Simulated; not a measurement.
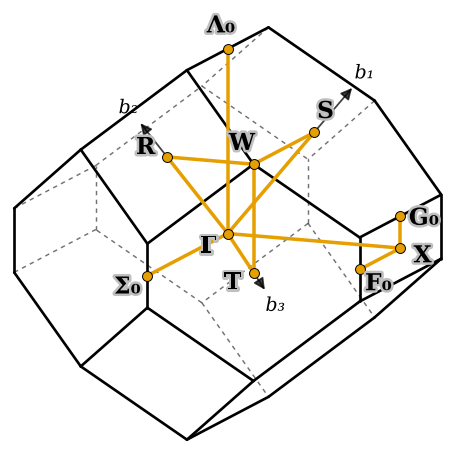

Crystal: AgNO2, the input geometry of an electronic-structure calculation (not necessarily at equilibrium). The first Brillouin zone and its special points. Geometry calculated from the standardised cell; symmetry tolerance 0.002 Å.

Space group No. 44, Imm2; a = 3.528 Å, b = 6.172 Å, c = 5.181 Å, α = 90.00°, β = 90.00°, γ = 90.00°.

Labels and path follow the convention of Hinuma et al. (2017), as computed by seekpath; the arrows show the directions of the reciprocal primitive vectors b₁, b₂, b₃, in which coordinates are given; lengths include the factor 2π.

List the special points with their coordinates and distances from Γ.

Answer.
| point | k₁ | k₂ | k₃ | length of k (1/Å) |
| --- | --- | --- | --- | --- |
| Γ | 0 | 0 | 0 | 0.000 |
| X | 1/2 | −1/2 | 1/2 | 1.018 |
| S | 1/2 | 0 | 0 | 0.792 |
| R | 0 | 1/2 | 0 | 1.077 |
| T | 0 | 0 | 1/2 | 1.026 |
| W | 1/4 | 1/4 | 1/4 | 1.192 |
| Σ₀ | −0.332 | 0.332 | 0.332 | 1.181 |
| F₀ | 0.332 | −0.332 | 0.668 | 1.181 |
| Λ₀ | 0.426 | 0.426 | −0.426 | 1.034 |
| G₀ | 0.574 | −0.426 | 0.426 | 1.034 |

What is the zone's volume?

Answer. (2π)³ over the primitive cell's volume of 56.41 Å³: 4.4 Å⁻³.

Time and hardware: the calculation behind this (4 atoms in its input) needed 38 s (wall time) on 2 threads of AMD EPYC (Zen 3), with a peak memory of 0.51 GiB. Command: `dft run input.yaml --threads 2 --pin off --max-ram 5120MiB --backend cpu --events-out ev --progress --plain --runs-dir out`. The host was shared, and the program was a development build.
